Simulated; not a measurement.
**Molecular dynamics of Ba$_{3}$Ti$_{3}$HO$_{9}$ (part 3 of 3)**

Ba$_{3}$Ti$_{3}$HO$_{9}$ (slab, 16 atoms in the cell); DFT PBE, scalar-relativistic, plane waves, PAW, PAW set soft_1, spin-polarised; cutoff 420 eV, 2×2×1 k-mesh, Fermi–Dirac smearing of 0.05 eV, collinear spins. The structure derives from an entry of the Crystallography Open Database. The input holds or restrains some coordinates. It belongs to a series of runs on one base structure; here: dynamics from the start.

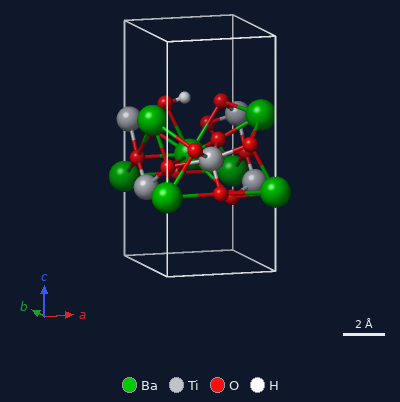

The geometry at step 48 of the log (ball-and-stick view of the cell of the calculation, with the vacuum cut short, seen slightly off an axis).

**Output, continued**
```
  k-point 2 ↑: bands = ["-56.5931", "-56.2651", "-56.0642", "-33.0714", "-32.9031", "-32.8641", "-32.8344", "-32.8200", "-32.6080", "-32.4213", "-32.3906", "-32.3776", "-26.2555", "-26.1064", "-25.9137", "-18.1900", "-17.9837", "-17.7466", "-16.8270", "-16.5809", "-16.3930", "-16.1987", "-15.9114", "-15.7954", "-11.6877", "-11.5112", "-11.4386", "-11.3174", "-11.2352", "-11.1505", "-11.0872", "-11.0619", "-10.8068", "-5.3994", "-4.7700", "-4.3783", "-4.1121", "-4.1014", "-3.7541", "-3.6179", "-3.3864", "-3.1734", "-2.9688", "-2.9095", "-2.7985", "-2.7094", "-2.6011", "-2.5652", "-2.4117", "-2.3058", "-2.0571", "-1.9834", "-1.6452", "-1.5279", "-1.4415", "-1.3894", "-1.3188", "-1.1357", "-0.9742", "-0.7228", "2.1328", "2.3019", "2.3460", "2.6387", "2.9508", "3.1623", "3.2676", "3.5626", "3.7029", "3.9364", "4.0762", "4.2380", "4.2799", "4.4734", "4.5251", "4.7333", "5.0565"]
  k-point 3 ↓: bands = ["-56.6816", "-56.5940", "-56.0667", "-33.2046", "-33.1504", "-33.0674", "-32.9950", "-32.8650", "-32.8353", "-32.6102", "-32.4234", "-32.3937", "-26.2615", "-26.1061", "-25.9274", "-18.2295", "-18.0049", "-17.7100", "-16.9562", "-16.5188", "-16.3637", "-16.1522", "-15.8689", "-15.7575", "-11.8283", "-11.4887", "-11.3879", "-11.3380", "-11.3186", "-11.1844", "-11.0782", "-11.0354", "-10.8111", "-5.4081", "-4.7720", "-4.3514", "-4.1934", "-3.7797", "-3.6822", "-3.5507", "-3.4469", "-3.2155", "-3.1269", "-2.9827", "-2.7975", "-2.6432", "-2.5782", "-2.4572", "-2.4120", "-2.2831", "-2.0628", "-2.0019", "-1.7835", "-1.6501", "-1.5704", "-1.4023", "-1.3236", "-1.2086", "-1.0204", "-0.7108", "0.8708", "1.9184", "2.1864", "2.5236", "2.9679", "3.0190", "3.1700", "3.6664", "3.6753", "3.7894", "3.9010", "4.0228", "4.3021", "4.4829", "4.6805", "4.7089", "4.7351"]
--- MD trajectory: 80 steps, t = 0.0 → 40.0 fs ---
  final state: T = 654.6 K   F+E_penalty+E_count = -30487.08972630 eV   E_kin = 1.099901 eV
  conserved energy: peak-to-peak 5.443e-3 eV (3.402e-4 eV/atom) over 40.0 fs
```

**Trajectory as extended XYZ (Å, eV, eV/Å), 6 of the 81 frames kept, from step=0 to step=80**
```
16
Lattice="5.6547 0.0000 0.0000 0.0000 6.9552 0.0000 0.0000 0.0000 17.0664" Properties=species:S:1:pos:R:3:forces:R:3 step=0 time_fs=0.0 energy=-30489.01680 temperature=1800.0
Ba    0.0000    0.0000    1.0000   -0.5129   0.3459  -1.0231
Ti    2.7059    0.8208    2.6950   -0.0042  -0.0043   0.0294
O     4.3446   -0.0380    3.3755   -0.0331   0.0358  -0.0229
O     2.8274    0.0804    1.0291    0.0627  -0.3076   0.8597
O     1.3444   -0.0507    3.5949    0.0021   0.0036   0.0136
Ba   -0.1332    2.2161    4.5148    0.0104  -0.0180   0.0104
Ti    0.0000    3.3698    1.0000    0.4833   0.0240   0.1319
O     1.0764    2.1503    1.8027    0.0025  -0.0408   0.0077
O     3.2618    2.3458    3.5194    0.0033  -0.0101   0.0027
O     4.1743    2.7727    0.4467   -0.0530  -0.0311  -0.0192
Ba    2.7371    4.4477    2.4075    0.0371   0.0025   0.0107
Ti    5.4730    5.5528    4.0615    0.0163  -0.0354  -0.0217
O     1.2653    4.4861    4.9130    0.0343  -0.0116   0.0044
O    -0.1688    4.6529    2.3524   -0.0088   0.0370   0.0316
O     4.2491    4.6731    4.9079    0.0053   0.0122   0.0121
H     2.2029    4.6780    5.1388   -0.0453  -0.0021  -0.0274
16
Lattice="5.6547 0.0000 0.0000 0.0000 6.9552 0.0000 0.0000 0.0000 17.0664" Properties=species:S:1:pos:R:3:forces:R:3 step=16 time_fs=8.0 energy=-30488.09048 temperature=1251.8
Ba    0.0000    0.0000    1.0000   -0.7322   0.1607  -1.1799
Ti    2.6485    0.8560    2.6992    2.1067   0.8443  -1.4238
O     4.3991   -0.0740    3.4247   -1.4455   1.5232  -0.6514
O     2.8274    0.0804    1.0291   -0.0588   0.2317   1.6772
O     1.3765   -0.0870    3.4546   -0.3956  -0.3773   1.1413
Ba   -0.0947    2.2337    4.5215   -0.2050   0.1264   0.0489
Ti    0.0000    3.3698    1.0000    1.3574   0.2389   0.1153
O     0.9043    2.1125    1.9299    1.2436  -0.3321   0.3069
O     3.3654    2.4655    3.4723   -0.7158  -1.8583  -0.0494
O     4.2337    2.7356    0.4516   -1.5006  -0.3960  -0.6312
Ba    2.6853    4.4262    2.3995    0.3526   0.6478  -0.3593
Ti    5.4560    5.5913    4.0814    2.0993  -0.5705  -1.0003
O     1.2868    4.4555    4.9565   -4.3261   0.3511  -0.5827
O    -0.0994    4.6549    2.3058   -0.5109   0.7912   0.7687
O     4.3174    4.6974    4.8794   -1.4964  -1.3087   1.2080
H     2.1833    4.3414    5.0023    4.2272  -0.0726   0.6117
16
Lattice="5.6547 0.0000 0.0000 0.0000 6.9552 0.0000 0.0000 0.0000 17.0664" Properties=species:S:1:pos:R:3:forces:R:3 step=32 time_fs=16.0 energy=-30487.57883 temperature=944.6
Ba    0.0000    0.0000    1.0000   -0.8961   0.1361  -1.2620
Ti    2.6166    0.9009    2.6861    2.7251   0.5885  -1.9362
O     4.4025   -0.0569    3.4512   -1.4041   1.3836  -0.6107
O     2.8274    0.0804    1.0291   -0.1044   0.5897   1.8254
O     1.3941   -0.1373    3.3564   -0.5194  -0.5931   1.7368
Ba   -0.0571    2.2517    4.5286   -0.5185   0.1241   0.3627
Ti    0.0000    3.3698    1.0000    0.6852  -0.7750   0.5782
O     0.7770    2.0657    2.0655    1.5769   0.4450  -0.3942
O     3.4425    2.5182    3.4236   -1.1395  -2.3209  -0.0350
O     4.2431    2.6865    0.4348   -0.7850   0.1390  -0.4966
Ba    2.6349    4.4076    2.3901    0.7201   1.1069  -0.2658
Ti    5.4638    5.6225    4.0897    1.2955  -1.3452  -0.5560
O     1.3024    4.4217    4.9890   -1.5205   0.2757  -0.5579
O    -0.0492    4.6845    2.2858   -0.8241   0.6326   0.5965
O     4.3312    4.6763    4.8929   -0.7333  -0.6991   0.6367
H     2.2331    4.2330    5.0380    1.4420   0.3121   0.3780
16
Lattice="5.6547 0.0000 0.0000 0.0000 6.9552 0.0000 0.0000 0.0000 17.0664" Properties=species:S:1:pos:R:3:forces:R:3 step=48 time_fs=24.0 energy=-30487.34320 temperature=805.7
Ba    0.0000    0.0000    1.0000   -0.9589   0.2855  -1.1238
Ti    2.6181    0.9517    2.6497    1.8739  -0.9938  -0.9558
O     4.3559    0.0085    3.4560   -0.1813  -0.2342  -0.0329
O     2.8274    0.0804    1.0291   -0.0726   0.7252   1.4093
O     1.3945   -0.2068    3.3221    0.1006   0.1553   1.4876
Ba   -0.0218    2.2702    4.5374   -0.8136  -0.0828   0.8594
Ti    0.0000    3.3698    1.0000   -0.7586  -1.7357   1.2129
O     0.7097    2.0360    2.1840    1.6008   1.2536  -1.6403
O     3.4767    2.4852    3.3728   -1.2571  -1.5804  -0.2630
O     4.2248    2.6436    0.4001    0.7372   0.9493   0.0136
Ba    2.5877    4.3939    2.3796    1.1922   1.2555   0.2250
Ti    5.4875    5.6377    4.0902   -0.8902  -1.1942  -0.2066
O     1.3120    4.3897    5.0037    2.2165   0.7645   0.1805
O    -0.0306    4.7361    2.2874   -1.0188  -0.2523  -0.0264
O     4.3153    4.6289    4.9305    0.4962   0.5685  -0.4185
H     2.3413    4.4598    5.2363   -2.2664   0.1158  -0.7210
16
Lattice="5.6547 0.0000 0.0000 0.0000 6.9552 0.0000 0.0000 0.0000 17.0664" Properties=species:S:1:pos:R:3:forces:R:3 step=64 time_fs=32.0 energy=-30486.94260 temperature=568.1
Ba    0.0000    0.0000    1.0000   -0.9264   0.4669  -0.8897
Ti    2.6432    0.9894    2.6011    0.4274  -2.9610   0.1401
O     4.3008    0.0671    3.4581    0.7107  -1.3068   0.1915
O     2.8274    0.0804    1.0291    0.0740   0.4990   0.5363
O     1.3974   -0.2709    3.3450    0.3749   0.8631   1.0529
Ba    0.0099    2.2884    4.5500   -1.0576  -0.2333   1.0628
Ti    0.0000    3.3698    1.0000   -1.2039  -1.7345   1.5539
O     0.7038    2.0521    2.2412    1.4850   1.2918  -2.2752
O     3.4649    2.3958    3.3136   -0.5428   0.5917   0.0389
O     4.2309    2.6350    0.3647    1.1176   1.0928   0.1986
Ba    2.5460    4.3858    2.3700    1.5865   1.3543   0.5869
Ti    5.5003    5.6377    4.0879   -1.9384  -0.6229  -0.2763
O     1.3325    4.3781    5.0069    2.1604   2.4574   0.5217
O    -0.0507    4.7785    2.2886   -1.0445  -0.9635  -0.4586
O     4.3190    4.6010    4.9528    0.9926   0.9600  -0.8391
H     2.2279    4.8762    5.3165   -2.2155  -1.7552  -1.1444
16
Lattice="5.6547 0.0000 0.0000 0.0000 6.9552 0.0000 0.0000 0.0000 17.0664" Properties=species:S:1:pos:R:3:forces:R:3 step=80 time_fs=40.0 energy=-30487.08973 temperature=654.6
Ba    0.0000    0.0000    1.0000   -0.8310   0.5502  -0.7385
Ti    2.6734    0.9892    2.5540   -1.2554  -4.3083   1.1334
O     4.2718    0.0780    3.4666    1.0967  -1.4870   0.1335
O     2.8274    0.0804    1.0291    0.3094  -0.0358  -0.5948
O     1.4142   -0.3028    3.4079    0.3660   1.2690   0.4163
Ba    0.0369    2.3056    4.5671   -1.0430  -0.3617   0.6837
Ti    0.0000    3.3698    1.0000   -0.3712  -0.7993   1.5266
O     0.7546    2.1156    2.2144    1.2203   0.5418  -1.7973
O     3.4347    2.3308    3.2580    0.7441   2.8540   0.8145
O     4.2755    2.6659    0.3352    0.0915   0.3977  -0.1800
Ba    2.5113    4.3838    2.3630    1.7373   1.3872   0.5966
Ti    5.4886    5.6298    4.0818   -1.5216   0.2243  -0.7860
O     1.3481    4.4109    5.0001    1.1270   1.9726   0.0155
O    -0.1102    4.7863    2.2738   -0.8427  -0.8853  -0.3574
O     4.3607    4.6066    4.9436    0.3544   0.2337  -0.3744
H     2.1448    5.0230    5.2084   -1.1818  -1.5530  -0.4917
```

This output came from the following input.

**The input**
```yaml
crystal:
  lattice:
    - [5.654733, 0.0, 0.0]
    - [0.0, 6.95518, 0.0]
    - [0.0, 0.0, 17.066424]
  atoms:
    - { symbol: Ba, position: [0.0, 0.0, 0.0585946] }
    - { symbol: Ti, position: [0.47851759, 0.11801577, 0.15791295] }
    - { symbol: O, position: [0.76831477, -0.00545683, 0.19778722] }
    - { symbol: O, position: [0.5, 0.0115667, 0.0602971] }
    - { symbol: O, position: [0.23774221, -0.0072898, 0.21064014] }
    - { symbol: Ba, position: [-0.02355433, 0.31862864, 0.26454294] }
    - { symbol: Ti, position: [0.0, 0.4845, 0.0585946], spin: -0.24 }
    - { symbol: O, position: [0.1903588, 0.30916125, 0.10562724] }
    - { symbol: O, position: [0.57683217, 0.33726916, 0.20621536] }
    - { symbol: O, position: [0.73819304, 0.39865634, 0.02617681] }
    - { symbol: Ba, position: [0.48404485, 0.63947533, 0.14106361] }
    - { symbol: Ti, position: [0.96786065, 0.79837371, 0.23797966] }
    - { symbol: O, position: [0.22376556, 0.64499579, 0.28787375] }
    - { symbol: O, position: [-0.02985506, 0.66897872, 0.13783594] }
    - { symbol: O, position: [0.75141687, 0.67188491, 0.28757775] }
    - { symbol: H, position: [0.38956899, 0.67258572, 0.3011059] }
magnetization:
  spin_polarized: true
basis:
  ecutwfc: 420.0
kpoints:
  mp_grid: { grid: [2, 2, 1] }
hamiltonian:
  xc: pbe
  pseudopotentials: { kind: paw, paw: { folder: soft_1 } }
scf:
  occupations: { method: fermi_dirac, width: 0.05 }
  lower_state_search: "off"
md:
  timestep: 0.5
  n_steps: 80
  ensemble: nve
  temperature: 1800.0
  initial_velocities: maxwell_boltzmann
  seed: 948160
  constraints: [{ sites: [0, 3, 6] }]
```

Run as:
```bash
dft run input.yaml --threads 2 --pin off --max-ram 5120MiB --backend cpu --events-out ev --progress --plain --runs-dir out
```

**Key numbers**

```tsv
quantity	value
outcome	finished
mean temperature over the second half	697 K
trajectory	80 steps, 40 fs
ensemble	nve
temperature in the input	1800.0 K
time step	0.5 fs
electrons treated	121
potential energy (free energy of the electrons) (last step)	−30487.0897 eV
Fermi energy (last step)	1.404 eV
net moment of the cell (last step)	−1.00 μB
integrated absolute moment (last step)	1.11 μB
largest force (length of the vector) (last step), held atoms and coordinates included	4.628 eV/Å
hardware	2 threads of Arm Neoverse V2, 24 GiB of memory available, shared host
wall time	16 min (CPU time 31 min)
peak memory	1.2 GiB
```

**Remarks**

The electronic state found may not be the lowest one. The k-point mesh may be coarse for a cell of this size, so the results may not be converged. So short a trajectory is not equilibrated.
